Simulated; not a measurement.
# Zn3In2S6: a trial structure relaxed, part 2 of 3

Where does Zn3In2S6 go from the start given, structure reported for this formula (P3m1, No. 156)?

DFT PBE, scalar-relativistic, plane waves, PAW. Earlier steps stand in the parts before.

**3. A loose first relaxation**

input.yaml

```yaml
crystal:
  lattice:
    - [3.8700007306, 0.0, 0.0]
    - [-1.9350003653, 3.3515189454, 0.0]
    - [0.0, 0.0, 18.9]
  atoms:
    - { symbol: Zn, position: [0.0, 0.0, 0.7964] }
    - { symbol: Zn, position: [0.3333333333, 0.6666666667, 0.6195] }
    - { symbol: Zn, position: [0.0, 0.0, 0.2195] }
    - { symbol: In, position: [0.3333333333, 0.6666666667, 0.051] }
    - { symbol: In, position: [0.6666666667, 0.3333333333, 0.4168] }
    - { symbol: S, position: [0.0, 0.0, 0.3426] }
    - { symbol: S, position: [0.3333333333, 0.6666666667, 0.1822] }
    - { symbol: S, position: [0.0, 0.0, 0.0] }
    - { symbol: S, position: [0.0, 0.0, 0.666] }
    - { symbol: S, position: [0.3333333333, 0.6666666667, 0.8362] }
    - { symbol: S, position: [0.3333333333, 0.6666666667, 0.4942] }
basis:
  ecutwfc: 420
kpoints:
  mp_grid: { grid: [6, 6, 1] }
hamiltonian:
  xc: pbe
scf:
  occupations: { method: gaussian, width: 0.1 }
  lower_state_search: "off"
output:
  forces: true
  stress: true
  eigenvalues: true
relax:
  adjacent_minimum: "off"
  f_tol: 0.04
  max_steps: 70
  cell: { stress_tol: 0.4 }
```

Started as:

```
$ dft run input.yaml --threads 1 --pin off --max-ram 2560MiB --backend cpu --events-out ev --progress --plain --runs-dir out
```

What it wrote:

```text
Warning: RAYON_NUM_THREADS=1 ignored (pool sized by the plan → 1); use --threads N
Engine: dft, aarch64-unknown-linux-gnu
Pseudopotentials: kind: paw
Pseudopotential: Zn, paw, valence charge 12, recommended cutoff 420 eV (normal), Zn.paw
Pseudopotential: In, paw, valence charge 13, recommended cutoff 420 eV (normal), In.paw
Pseudopotential: S, paw, valence charge 6, recommended cutoff 420 eV (normal), S.paw
Functional definition: PBE
  parameter kappa = 0.804
  parameter beta = 0.06672455060314922
  exchange = pbe_x(kappa = kappa, mu = beta*pi^2/3)
  correlation = pbe_c(beta = beta)
Crystal: 11 atoms, lattice volume = 245.140 Å³
Basis set: ecut = 420 eV, 4851 PW (Γ), exchange–correlation on 54×54×256 points (8 copies of the dense FFT grid, shifted against one another)
Bands: 60, of which v1, the nominal top of the filled ones, is band 49 counted from 1 (48 counted from 0)
Symmetry: 6 space group operations
Space group: P3m1 (ITA 156), of the structure as read, at distance tolerance 6.3e-5 Å
k-points: 7 of 36 (time reversal used)
Non-local potential: Zn, projectors of the file, l = 0: 2, l = 1: 2, l = 2: 3, l = 3: 1
Non-local potential: In, projectors of the file, l = 0: 2, l = 1: 2, l = 2: 2, l = 3: 2
Non-local potential: S, projectors of the file, l = 0: 2, l = 1: 2, l = 2: 2
PAW form: soft (Blöchl's): semilocal exchange-correlation on the pseudo side does not see the compensation charge
PAW one-centre angular grid: Zn, 590 points (default); XC on 64 Gauss nodes
PAW one-centre angular grid: In, 590 points (default); XC on 64 Gauss nodes
PAW one-centre angular grid: S, 110 points (default); XC on 64 Gauss nodes
Initial density: superposition of atomic densities (neutral atoms: chi_scale 0, normalization atom), corrected by the library's trained network
Initial wavefunctions: pseudopotential atomic-orbital guess
Functional: x = pbe(κ = 0.804, μ = 0.2195149727645171), c = pbe(β = 0.06672455060314922)
SCF iter   1: F=—  HF=-26571.868350 eV  |F-HF|=—  |Δ(HF+E_count)|=         —  Δρ=2.73e-3  dr2=2.29e-1  ethr=1.77e-3  ⟨swp⟩=8.0  Hψ=1788  notcnv=0  defer=1
preconditioner: auto → LDOS  [insulator: Δε(μ)=0.390 eV  Ē_g=11.479 eV  σ=0.100 eV  W_gap=0.50  n_scr=68 (ndim 8)  ℏωp=23.5 eV  f_vac=0.037  D(μ)=0.63/eV (n_scr^D=4)  ε∞_Penn≈5.2  β→1.0]
SCF iter   2: F=—  HF=-26571.869504 eV  |F-HF|=—  |Δ(HF+E_count)|=   1.15e-3  Δρ=3.97e-3  dr2=7.26e-1  ethr=2.34e-4  ⟨swp⟩=2.0  Hψ=564  notcnv=0  defer=33  recentre
SCF iter   3: F=—  HF=-26571.844503 eV  |F-HF|=—  |Δ(HF+E_count)|=   2.50e-2  Δρ=1.59e-3  dr2=1.09e-1  ethr=2.34e-4  ⟨swp⟩=2.0  Hψ=508  notcnv=0  defer=5
SCF iter   4: F=—  HF=-26571.832164 eV  |F-HF|=—  |Δ(HF+E_count)|=   1.23e-2  Δρ=4.71e-4  dr2=5.10e-3  ethr=1.11e-4  ⟨swp⟩=1.7  Hψ=402  notcnv=0  defer=5
SCF iter   5: F=—  HF=-26571.831729 eV  |F-HF|=—  |Δ(HF+E_count)|=   4.35e-4  Δρ=2.88e-4  dr2=1.15e-3  ethr=5.20e-6  ⟨swp⟩=1.9  Hψ=501  notcnv=0  defer=8
SCF iter   6: F=—  HF=-26571.831602 eV  |F-HF|=—  |Δ(HF+E_count)|=   1.27e-4  Δρ=9.49e-5  dr2=2.92e-4  ethr=1.17e-6  ⟨swp⟩=2.0  Hψ=476  notcnv=0  defer=8
SCF iter   7: F=—  HF=-26571.831574 eV  |F-HF|=—  |Δ(HF+E_count)|=   2.80e-5  Δρ=2.79e-5  dr2=1.02e-5  ethr=2.98e-7  ⟨swp⟩=2.0  Hψ=403  notcnv=0  defer=8
SCF iter   8: F=—  HF=-26571.831542 eV  |F-HF|=—  |Δ(HF+E_count)|=   3.21e-5  Δρ=1.26e-5  dr2=2.04e-6  ethr=1.04e-8  ⟨swp⟩=2.0  Hψ=618  notcnv=0  defer=8
SCF iter   9: F=—  HF=-26571.831542 eV  |F-HF|=—  |Δ(HF+E_count)|=   5.55e-8  Δρ=4.98e-6  dr2=2.72e-7  ethr=2.08e-9  ⟨swp⟩=2.0  Hψ=454  notcnv=0  defer=8
SCF iter  10: F=-26571.831542 eV  HF=-26571.831542 eV  |F-HF|=1.92e-8  |Δ(HF+E_count)|=   2.90e-8  Δρ=2.41e-6  dr2=2.79e-8  ethr=1.02e-10  ⟨swp⟩=10.7  Hψ=1757  notcnv=0
SCF 1 converged in 10 iterations: F = -26571.831542 eV  dr2 = 2.79e-8
relax step   1: F+E_penalty+E_count = -26571.83154159 eV  Δ(F+E_penalty+E_count) = +0.000e0 eV  max|allowed force component| = 1.008e0 eV/Å  Δτ_max = 0.0000 Å  P = +1.171 GPa  Ω = 245.140 Å³  (10 SCF iters, dr2 threshold 1.00e-7 eV, accepted)
Crystal: 11 atoms, lattice volume = 245.462 Å³
Initial density: handed on by an earlier stage of this run
Initial wavefunctions: those handed on with the density
iter 1 solved again at ethr=2.41e-4 eV; its pass at ethr=3.10e-3 eV (dr2=2.37e-1 eV) is discarded
SCF iter   1: F=—  HF=-26572.128118 eV  |F-HF|=—  |Δ(HF+E_count)|=         —  Δρ=8.89e-3  dr2=2.38e-1  ethr=2.41e-4  ⟨swp⟩=2.1  Hψ=2023  notcnv=0
preconditioner: auto → LDOS  [insulator: Δε(μ)=0.287 eV  Ē_g=11.384 eV  σ=0.100 eV  W_gap=0.54  n_scr=66 (ndim 8)  ℏωp=23.5 eV  f_vac=0.035  D(μ)=0.78/eV (n_scr^D=4)  ε∞_Penn≈5.2  β→1.0]
SCF iter   2: F=—  HF=-26572.161638 eV  |F-HF|=—  |Δ(HF+E_count)|=   3.35e-2  Δρ=6.46e-3  dr2=4.11e-1  ethr=2.41e-4  ⟨swp⟩=4.1  Hψ=983  notcnv=0  defer=2
SCF iter   3: F=—  HF=-26572.083516 eV  |F-HF|=—  |Δ(HF+E_count)|=   7.81e-2  Δρ=1.83e-3  dr2=4.03e-2  ethr=2.41e-4  ⟨swp⟩=3.4  Hψ=885  notcnv=0  defer=36
SCF iter   4: F=—  HF=-26572.076510 eV  |F-HF|=—  |Δ(HF+E_count)|=   7.01e-3  Δρ=5.44e-4  dr2=8.50e-4  ethr=4.11e-5  ⟨swp⟩=2.0  Hψ=685  notcnv=0  defer=36
SCF iter   5: F=—  HF=-26572.076441 eV  |F-HF|=—  |Δ(HF+E_count)|=   6.93e-5  Δρ=1.98e-4  dr2=2.08e-4  ethr=8.68e-7  ⟨swp⟩=2.0  Hψ=789  notcnv=0  defer=34
SCF iter   6: F=—  HF=-26572.076423 eV  |F-HF|=—  |Δ(HF+E_count)|=   1.82e-5  Δρ=9.39e-5  dr2=5.28e-5  ethr=2.12e-7  ⟨swp⟩=2.0  Hψ=570  notcnv=0  defer=34
SCF iter   7: F=—  HF=-26572.076413 eV  |F-HF|=—  |Δ(HF+E_count)|=   1.02e-5  Δρ=3.16e-5  dr2=5.71e-6  ethr=5.38e-8  ⟨swp⟩=2.0  Hψ=581  notcnv=0  defer=34
SCF iter   8: F=-26572.076411 eV  HF=-26572.076412 eV  |F-HF|=8.84e-7  |Δ(HF+E_count)|=   7.56e-7  Δρ=1.52e-5  dr2=8.86e-7  ethr=1.12e-9  ⟨swp⟩=12.6  Hψ=2087  notcnv=0
SCF 2 converged in 8 iterations: F = -26572.076411 eV  dr2 = 8.86e-7
relax step   2: F+E_penalty+E_count = -26572.07641087 eV  Δ(F+E_penalty+E_count) = -2.449e-1 eV  max|allowed force component| = 5.810e-1 eV/Å  Δτ_max = 0.1945 Å  P = +0.285 GPa  Ω = 245.462 Å³  energy of the carried Pulay correction = -9.534e-5 eV  (8 SCF iters, dr2 threshold 1.10e-6 eV, accepted)
Crystal: 11 atoms, lattice volume = 241.757 Å³
Basis set: ecut = 420 eV, 4765 PW (Γ), exchange–correlation on 54×54×256 points (8 copies of the dense FFT grid, shifted against one another)
iter 1 solved again at ethr=2.30e-4 eV; its pass at ethr=3.10e-3 eV (dr2=2.25e-1 eV) is discarded
SCF iter   1: F=—  HF=-26572.159171 eV  |F-HF|=—  |Δ(HF+E_count)|=         —  Δρ=9.66e-3  dr2=2.26e-1  ethr=2.30e-4  ⟨swp⟩=1.6  Hψ=2370  notcnv=0
preconditioner: auto → LDOS  [insulator: Δε(μ)=0.436 eV  Ē_g=11.441 eV  σ=0.100 eV  W_gap=0.59  n_scr=66 (ndim 8)  ℏωp=23.6 eV  f_vac=0.031  D(μ)=0.82/eV (n_scr^D=4)  ε∞_Penn≈5.3  β→1.0]
SCF iter   2: F=—  HF=-26572.160071 eV  |F-HF|=—  |Δ(HF+E_count)|=   9.00e-4  Δρ=5.05e-3  dr2=1.73e-1  ethr=2.30e-4  ⟨swp⟩=3.4  Hψ=948  notcnv=0  defer=4
SCF iter   3: F=—  HF=-26572.127917 eV  |F-HF|=—  |Δ(HF+E_count)|=   3.22e-2  Δρ=2.05e-3  dr2=4.89e-2  ethr=1.76e-4  ⟨swp⟩=2.0  Hψ=835  notcnv=0  defer=44
SCF iter   4: F=—  HF=-26572.119773 eV  |F-HF|=—  |Δ(HF+E_count)|=   8.14e-3  Δρ=6.51e-4  dr2=3.09e-3  ethr=4.99e-5  ⟨swp⟩=2.3  Hψ=583  notcnv=0  defer=45
SCF iter   5: F=—  HF=-26572.119288 eV  |F-HF|=—  |Δ(HF+E_count)|=   4.85e-4  Δρ=2.44e-4  dr2=1.23e-4  ethr=3.15e-6  ⟨swp⟩=2.4  Hψ=807  notcnv=0  defer=31
SCF iter   6: F=—  HF=-26572.119176 eV  |F-HF|=—  |Δ(HF+E_count)|=   1.12e-4  Δρ=7.23e-5  dr2=1.85e-5  ethr=1.26e-7  ⟨swp⟩=2.0  Hψ=586  notcnv=0  defer=31
SCF iter   7: F=—  HF=-26572.119175 eV  |F-HF|=—  |Δ(HF+E_count)|=   7.46e-7  Δρ=2.65e-5  dr2=1.58e-6  ethr=1.89e-8  ⟨swp⟩=2.0  Hψ=568  notcnv=0  defer=31
SCF iter   8: F=-26572.119175 eV  HF=-26572.119175 eV  |F-HF|=1.91e-7  |Δ(HF+E_count)|=   3.33e-7  Δρ=1.22e-5  dr2=2.91e-7  ethr=1.12e-9  ⟨swp⟩=12.1  Hψ=2193  notcnv=0
SCF 3 converged in 8 iterations: F = -26572.119175 eV  dr2 = 2.91e-7
relax step   3: F+E_penalty+E_count = -26572.11917495 eV  Δ(F+E_penalty+E_count) = -4.276e-2 eV  max|allowed force component| = 2.601e-1 eV/Å  Δτ_max = 0.1948 Å  P = +0.283 GPa  Ω = 241.757 Å³  energy of the carried Pulay correction = +1.010e-3 eV  (8 SCF iters, dr2 threshold 1.10e-6 eV, accepted)
[... 12 lines left out ...]
relax step   4: F+E_penalty+E_count = -26572.14507172 eV  Δ(F+E_penalty+E_count) = -2.590e-2 eV  max|allowed force component| = 2.233e-1 eV/Å  Δτ_max = 0.1504 Å  P = -0.055 GPa  Ω = 245.504 Å³  energy of the carried Pulay correction = -1.079e-4 eV  (7 SCF iters, dr2 threshold 1.10e-6 eV, accepted)
[... 11 lines left out ...]
relax step   5: F+E_penalty+E_count = -26572.14556030 eV  Δ(F+E_penalty+E_count) = -4.886e-4 eV  max|allowed force component| = 1.810e-1 eV/Å  Δτ_max = 0.0361 Å  P = -0.140 GPa  Ω = 246.313 Å³  energy of the carried Pulay correction = -3.471e-4 eV  (6 SCF iters, dr2 threshold 1.10e-6 eV, accepted)
[... 12 lines left out ...]
relax step   6: F+E_penalty+E_count = -26572.13915451 eV  Δ(F+E_penalty+E_count) = +6.406e-3 eV  max|allowed force component| = 4.314e-1 eV/Å  Δτ_max = 0.0421 Å  P = +0.389 GPa  Ω = 244.740 Å³  energy of the carried Pulay correction = +1.188e-4 eV  (7 SCF iters, dr2 threshold 1.10e-6 eV, rejected (line search))
[... 13 lines left out ...]
relax step   7: F+E_penalty+E_count = -26572.15183017 eV  Δ(F+E_penalty+E_count) = -6.270e-3 eV  max|allowed force component| = 2.759e-2 eV/Å  Δτ_max = 0.0202 Å  P = +0.013 GPa  Ω = 245.491 Å³  energy of the carried Pulay correction = -1.039e-4 eV  (9 SCF iters, accepted)
Basis set: ecut = 420 eV, 4837 PW (Γ), exchange–correlation on 54×54×250 points (8 copies of the dense FFT grid, shifted against one another)
Initial wavefunctions: pseudopotential atomic-orbital guess (no wavefunctions were taken with the density)
iter 1 solved again at ethr=2.18e-7 eV; its pass at ethr=3.10e-3 eV (dr2=2.13e-4 eV) is discarded
SCF iter   1: F=—  HF=-26572.150489 eV  |F-HF|=—  |Δ(HF+E_count)|=         —  Δρ=1.62e-4  dr2=1.67e-6  ethr=2.18e-7  ⟨swp⟩=3.0  Hψ=2857  notcnv=0
preconditioner: auto → LDOS  [insulator: Δε(μ)=0.565 eV  Ē_g=11.432 eV  σ=0.100 eV  W_gap=0.59  n_scr=66 (ndim 8)  ℏωp=23.5 eV  f_vac=0.035  D(μ)=0.81/eV (n_scr^D=4)  ε∞_Penn≈5.2  β→1.0]
SCF iter   2: F=—  HF=-26572.151925 eV  |F-HF|=—  |Δ(HF+E_count)|=   1.44e-3  Δρ=5.59e-6  dr2=1.51e-7  ethr=1.70e-9  ⟨swp⟩=2.0  Hψ=764  notcnv=0
SCF iter   3: F=—  HF=-26572.151925 eV  |F-HF|=—  |Δ(HF+E_count)|=   6.07e-8  Δρ=5.47e-6  dr2=2.27e-7  ethr=1.54e-10  ⟨swp⟩=2.0  Hψ=692  notcnv=0
SCF iter   4: F=—  HF=-26572.151925 eV  |F-HF|=—  |Δ(HF+E_count)|=   4.32e-8  Δρ=1.64e-6  dr2=3.63e-8  ethr=1.54e-10  ⟨swp⟩=2.0  Hψ=656  notcnv=0
SCF iter   5: F=-26572.151925 eV  HF=-26572.151925 eV  |F-HF|=1.64e-9  |Δ(HF+E_count)|=   6.66e-9  Δρ=5.90e-7  dr2=2.73e-9  ethr=7.18e-12  ⟨swp⟩=5.0  Hψ=1782  notcnv=0
SCF 8 converged in 5 iterations: F = -26572.151925 eV  dr2 = 2.73e-9
relax step   8: F+E_penalty+E_count = -26572.15192467 eV  Δ(F+E_penalty+E_count) = -9.449e-5 eV  max|allowed force component| = 2.748e-2 eV/Å  Δτ_max = 0.0000 Å  P = +0.012 GPa  Ω = 245.491 Å³  stress off target by 2.08e-2 GPa  SCF on the basis re-selected at this cell (its energy is not comparable with the rows above)  (5 SCF iters)
basis re-selected at this cell: Δ(F+E_penalty+E_count) = -9.449e-5 eV, ΔP = -0.001 GPa vs the last step (what re-selecting the basis moved, of the pressure what is left beyond the Pulay correction that the steps carried, after the strain that the cell walked since its last selection, with what the two solves' SCF thresholds leave and, on support functions, any second-order correction that the steps lacked; it is no measure of the basis error at this ecutwfc). The dense FFT grid was sized anew with the basis: this SCF ran on 27×27×125 points, the steps before it on 27×27×128, so part of this shift can come from that change (see relax.cell in the input reference). This SCF's stress stands 2.08e-2 GPa from its target on what of the cell is left free (relax.cell.stress_tol is 4.00e-1 GPa) and its largest allowed force component is 2.75e-2 eV/Å (relax.f_tol is 4.00e-2 eV/Å): within both
SCF converged after 5 iterations
Free energy (F): -26572.151925 eV
Harris-Foulkes:  -26572.151925 eV  (|F-HF|=1.64e-9)
Internal energy: -26572.147855 eV  (E = F + TS)
E sigma→0 (E₀):  -26572.149890 eV
Entropy (-TS):   -0.004070 eV (-0.370 meV/atom)
Fermi energy:    6.631302 eV
--- Per-component energies (eV) ---
  E_band       = -134.107865
  E_kinetic    = 1516.704600
  E_local      = -9456.832497  (includes V_loc(G=0)·N_el)
  E_nonlocal   = 2752.567285
  E_hartree    = 3882.848714
  E_xc         = -1420.577039
  E_vxc        = -873.796143  (∫ρ·V_xc dr)
  E_paw        = -17402.565509  (= ΣΔE_a)
  E_vpaw       = -1838.448777  (= ΣTr[D̂ρ^β])
  E_aug_tail   = -0.001008  (compensation charges beyond the density's cutoff)
  E_ewald      = -6444.292401
  E_smearing   = -0.004070  (= −TS)
  E_closure    = -0.000000  (closes the sum)
  Σ components = -26572.151925   (vs F -26572.151925, Δ=0.00e0)
--- Forces (eV/Å), atoms counted from 1 ---
  atom   1  Zn     0.00000000     0.00000000    -0.02747995
  atom   2  Zn    -0.00000000    -0.00000000     0.00835883
  atom   3  Zn     0.00000000     0.00000000     0.00200497
  atom   4  In    -0.00000000    -0.00000000    -0.00508905
  atom   5  In    -0.00000000    -0.00000000     0.00125502
  atom   6  S     -0.00000000    -0.00000000     0.00347018
  atom   7  S     -0.00000000    -0.00000000    -0.00280029
  atom   8  S      0.00000000     0.00000000    -0.00038461
  atom   9  S      0.00000000     0.00000000     0.01100976
  atom  10  S     -0.00000000    -0.00000000     0.02082812
  atom  11  S      0.00000000     0.00000000    -0.01117898
  max |Σ_I F_I| component: 6.00e-6 eV/Å
--- Stress (GPa, compression-positive) ---
        0.007247      -0.000000       0.000000
       -0.000000       0.007247       0.000000
        0.000000       0.000000       0.020802
  P = ⅓ Tr σ = 0.0118 GPa (0.118 kbar)
--- Band table (eV; the first three rows and the last of 7) ---
  k-point 0: bands = ["-9.4582", "-9.2776", "-9.2776", "-9.1026", "-9.1026", "-8.2319", "-8.2319", "-8.2174", "-8.1984", "-8.0986", "-8.0986", "-7.5013", "-7.1952", "-6.3616", "-6.0375", "-5.1670", "-1.3815", "-1.3815", "-1.3769", "-1.0441", "-1.0441", "-0.2934", "-0.0555", "-0.0555", "0.1675", "0.3657", "0.3657", "0.6927", "0.6927", "0.7504", "1.0816", "1.0816", "1.3706", "2.2215", "3.5565", "3.5565", "3.6187", "4.0132", "4.0132", "4.1561", "4.7620", "4.7620", "5.0211", "5.0211", "5.7561", "5.7561", "5.8917", "6.5650", "6.6157", "6.6157", "7.4144", "8.0933", "9.0947", "9.3795", "9.6213", "10.2931", "10.4666", "10.4666", "11.2478", "11.2478"]
  k-point 1: bands = ["-9.5121", "-9.3014", "-9.2552", "-9.1181", "-9.0998", "-8.3455", "-8.2132", "-8.1653", "-8.1156", "-8.0951", "-7.9442", "-7.3203", "-7.0309", "-6.1755", "-5.8593", "-5.0380", "-1.3754", "-1.3472", "-1.3310", "-1.0607", "-1.0418", "-0.1893", "-0.0451", "-0.0066", "0.1929", "0.3389", "0.3664", "0.7054", "0.7371", "0.7879", "1.0473", "1.0827", "1.2706", "2.1971", "2.4354", "2.9571", "3.2451", "3.3050", "3.7412", "3.7821", "4.0962", "4.2945", "4.4794", "4.7641", "5.0861", "5.4796", "5.5464", "6.1542", "6.3159", "7.3219", "8.1174", "8.6585", "9.5336", "9.9549", "10.0985", "10.4771", "10.6912", "10.8910", "11.0961", "11.4464"]
  k-point 2: bands = ["-9.6372", "-9.2842", "-9.2187", "-9.1392", "-9.0849", "-8.5377", "-8.1894", "-8.1492", "-8.0928", "-8.0736", "-7.4396", "-6.8713", "-6.5975", "-5.8141", "-5.5222", "-4.7620", "-1.3461", "-1.2850", "-1.2062", "-1.0773", "-1.0242", "-0.3493", "0.0053", "0.0902", "0.1410", "0.3134", "0.3787", "0.5567", "0.7747", "0.8232", "0.9354", "1.0113", "1.0960", "1.1125", "1.6529", "2.0297", "2.6778", "2.7171", "2.9449", "3.2515", "3.2597", "3.5358", "3.7169", "4.1305", "4.7208", "5.0546", "5.2223", "5.7876", "6.0300", "7.4098", "7.9084", "8.3917", "9.2302", "9.7961", "10.1767", "10.6592", "11.0107", "11.2885", "11.6987", "11.9341"]
  k-point 6: bands = ["-9.6944", "-9.2640", "-9.2226", "-9.1127", "-9.1117", "-8.4707", "-8.4182", "-8.1040", "-8.1015", "-8.0776", "-7.1001", "-6.3912", "-5.8900", "-5.5214", "-5.5123", "-4.5468", "-1.3000", "-1.1778", "-1.1414", "-1.0604", "-0.9804", "-0.5686", "0.0653", "0.1759", "0.1971", "0.2457", "0.2568", "0.3572", "0.5882", "0.8415", "0.9133", "0.9844", "1.0425", "1.1041", "1.3331", "1.5545", "1.8750", "2.0745", "2.1882", "2.3435", "2.8616", "2.8953", "3.2474", "3.3965", "4.1780", "4.2691", "4.6073", "5.0937", "5.8951", "8.1160", "8.3538", "9.0401", "9.5536", "10.7553", "10.8612", "11.3475", "11.6810", "11.6972", "11.9953", "12.5658"]
--- Relaxed structure (7 steps of the walk, 6 accepted, 1 SCFs on fresh bases) ---
  F+E_penalty+E_count = -26572.15192467 eV   max|allowed force component| = 2.748e-2 eV/Å   (the final SCF, on the basis selected at the relaxed cell)
  cell:  # Å, volume = 245.4908 Å³
    - [3.911403448477182, 1.5322083548730581e-18, -6.4710078506663346e-18]
    - [-1.955701724238591, 3.387374750831297, 3.2355039253331596e-18]
    - [-3.160259051371658e-17, -4.2651293426362734e-32, 18.52846194610182]
  atoms:
    - { symbol: Zn, position: [1.1646209069950869e-17, -8.915427319219061e-17, 0.7981188497376577] }
    - { symbol: Zn, position: [0.3333333333333333, 0.6666666666666665, 0.630779008007844] }
    - { symbol: Zn, position: [1.397113215997808e-17, -8.915427319219061e-17, 0.22379160724486902] }
    - { symbol: In, position: [0.3333333333333333, 0.6666666666666665, 0.040647274112441796] }
    - { symbol: In, position: [0.6666666666666666, 0.3333333333333332, 0.42587463134838305] }
    - { symbol: S, position: [1.3377821826741763e-17, -8.915427319219061e-17, 0.3462350506385505] }
    - { symbol: S, position: [0.3333333333333333, 0.6666666666666665, 0.17771842876084354] }
    - { symbol: S, position: [-3.540334461571127e-18, -8.915427319219061e-17, -0.015086563760497666] }
    - { symbol: S, position: [8.487265512046063e-18, -8.915427319219061e-17, 0.6642231660359824] }
    - { symbol: S, position: [0.3333333333333333, 0.6666666666666665, 0.8348330288737292] }
    - { symbol: S, position: [0.3333333333333333, 0.6666666666666665, 0.4972655190001963] }
```

Run time: 92 s. Hardware: 1 thread of Arm Neoverse V2, shared host; peak memory 0.48 GiB.

The steps of the relaxation:

| step | E - E(step 1) (eV/cell) | largest force component (eV/Å) | pressure (GPa) | volume (Å³) |
| --- | --- | --- | --- | --- |
| 1 | 0.0000 | 1.0083 | 1.17 | 245.14 |
| 2 | -0.2449 | 0.5810 | 0.29 | 245.46 |
| 3 | -0.2876 | 0.2601 | 0.28 | 241.76 |
| 4 | -0.3135 | 0.2233 | -0.05 | 245.50 |
| 5 | -0.3140 | 0.1810 | -0.14 | 246.31 |
| 6 | -0.3076 | 0.4314 | 0.39 | 244.74 |
| 7 | -0.3203 | 0.0276 | 0.01 | 245.49 |
| 8 | -0.3204 | 0.0275 | 0.01 | 245.49 |

Step 1 is the start. Step 8 repeats the geometry before it on a plane-wave basis chosen anew for that cell, so its energy need not be comparable with the rows above. Step 6 was tried and not accepted.

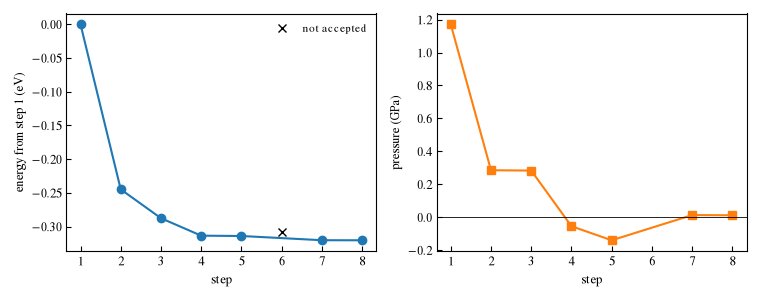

Energy and pressure along the relaxation.

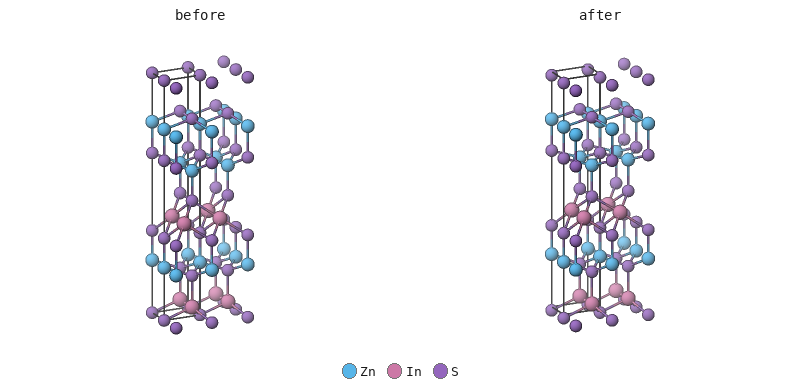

Before and after, at one scale.

|  | before | after | change |
| --- | --- | --- | --- |
| a (Å) | 3.870 | 3.911 | +1.1 % |
| b (Å) | 3.870 | 3.911 | +1.1 % |
| c (Å) | 18.900 | 18.528 | -2.0 % |
| volume (Å³/atom) | 22.29 | 22.32 | +0.1 % |
| shortest distance (Å) | 2.327 | 2.269 | -2.5 % |
| space group (0.01 Å) | P3m1 | P3m1 | same |

Forces and stress were held to the start's 6 operations: a distortion of lower symmetry was not tested.

(Part 2 of 3 ends here.)
